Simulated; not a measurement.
Consider MgS.

Space group F-43m. The cell comes from a database of computed structures, not from a measurement.

```
CELL_PARAMETERS angstrom
5.66624 0.00000 0.00000
0.00000 0.00000 -5.66624
0.00000 5.66624 0.00000
ATOMIC_POSITIONS crystal
Mg 0.50000 0.50000 0.00000
Mg 0.00000 0.50000 0.50000
Mg 0.00000 0.00000 0.00000
Mg 0.50000 0.00000 0.50000
S 0.75000 0.75000 0.25000
S 0.25000 0.75000 0.75000
S 0.25000 0.25000 0.25000
S 0.75000 0.25000 0.75000
```

All numbers below come from DFT PBE, scalar-relativistic, plane waves, PAW.

Question: What makes up the frontier states of this crystal?

Answer: It is gapped, with a Kohn–Sham gap of 3.5 eV on the k-point mesh.
- The top of the valence band: S 3p (over 95 %) by Löwdin projection on a minimal orbital set; in space S over 95 % and Mg little.
- The bottom of the conduction band: Mg 3s (60 %), S 3s (30 %) and S 3p (10 %) by Löwdin projection on a minimal orbital set; in space S about 90 % and Mg about 10 %. The two measures disagree here: the projection uses a minimal set of atomic orbitals, while the spatial cells share out diffuse density by volume.

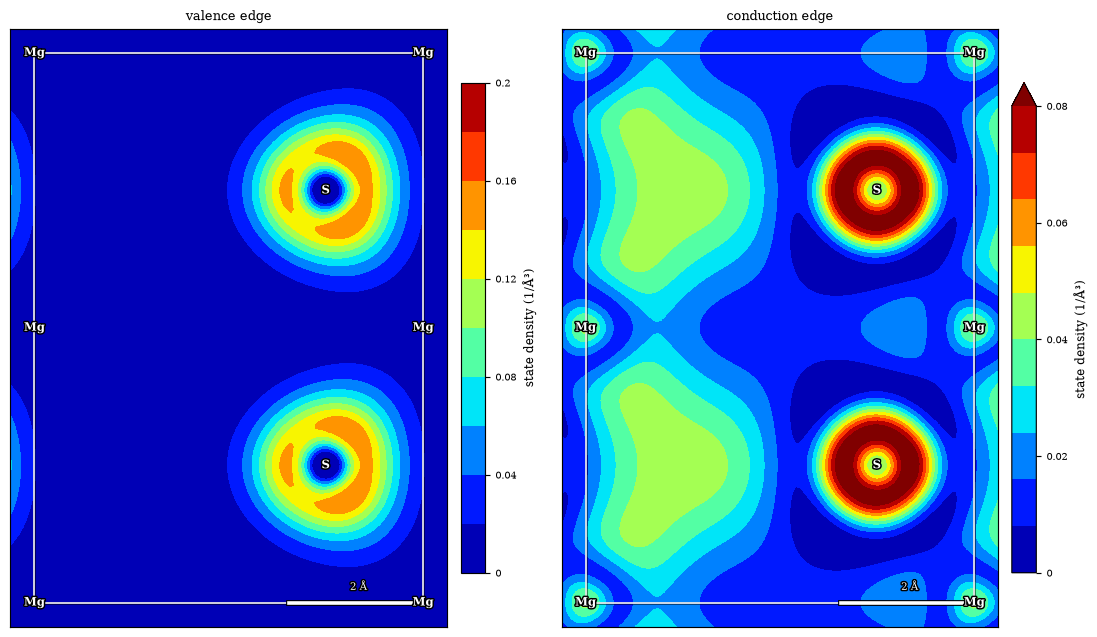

Computed densities of these states (windows −0.6 to 0.0 eV and +3.5 to +4.1 eV about the valence-band maximum) on the (101) plane of the conventional cell.

The plotted fields are those of the smooth pseudo-waves, so they aren't physical inside the PAW spheres.

The run took 5.6 s on 1 thread of Arm Neoverse N1 (shared host), peak memory 0.29 GiB.
